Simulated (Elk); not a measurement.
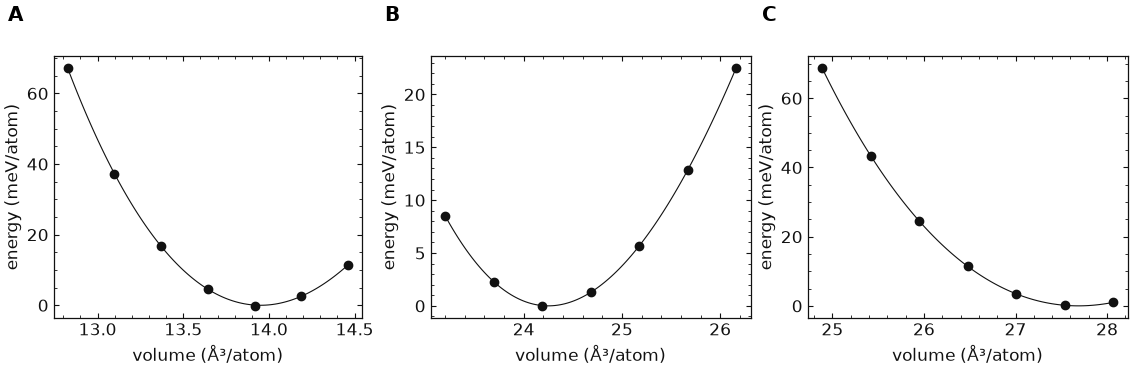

Each panel shows the energy against volume for one of these solids: CuPt, R-3m (No. 166); LuTe, Fm-3m (No. 225); TiBr₂, P-3m1 (No. 164).

Computed with Elk 11.2.3 (patched build): all-electron LAPW DFT, no spin polarisation; energies at scaled volumes of the given cell, shape and fractions fixed, counted from the fit's minimum, third-order Birch-Murnaghan fit. Level: PBE.

Which panel belongs to which solid?

Answer. A is CuPt (energy from −0.17 meV/atom to 67.21 meV/atom, V0 13.95 Å³/atom, B0 208 GPa); B is TiBr₂ (energy from 0.03 meV/atom to 22.50 meV/atom, V0 24.25 Å³/atom, B0 55.2 GPa); C is LuTe (energy from 0.18 meV/atom to 68.76 meV/atom, V0 27.69 Å³/atom, B0 63.7 GPa).

For CuPt, limits of the calculation: basis light for moduli; spin-orbit coupling left out, heavy elements; the atomic fractions, and in a volume scan the shape, are frozen while scaling, which makes layered, chain and framework solids too stiff.

For TiBr₂, limits of the calculation: the atomic fractions, and in a volume scan the shape, are frozen while scaling, which makes layered, chain and framework solids too stiff.

Wall time of the runs: PBE single point (2 runs, 2 atoms), 2.9 to 16 min each; PBE equation of state (3 atoms), 11 min. They ran on 4 threads of various Arm Neoverse processors. Launch command: `OMP_NUM_THREADS=4 elk`. Each time covers all that its run computed. The hosts were shared with other jobs.
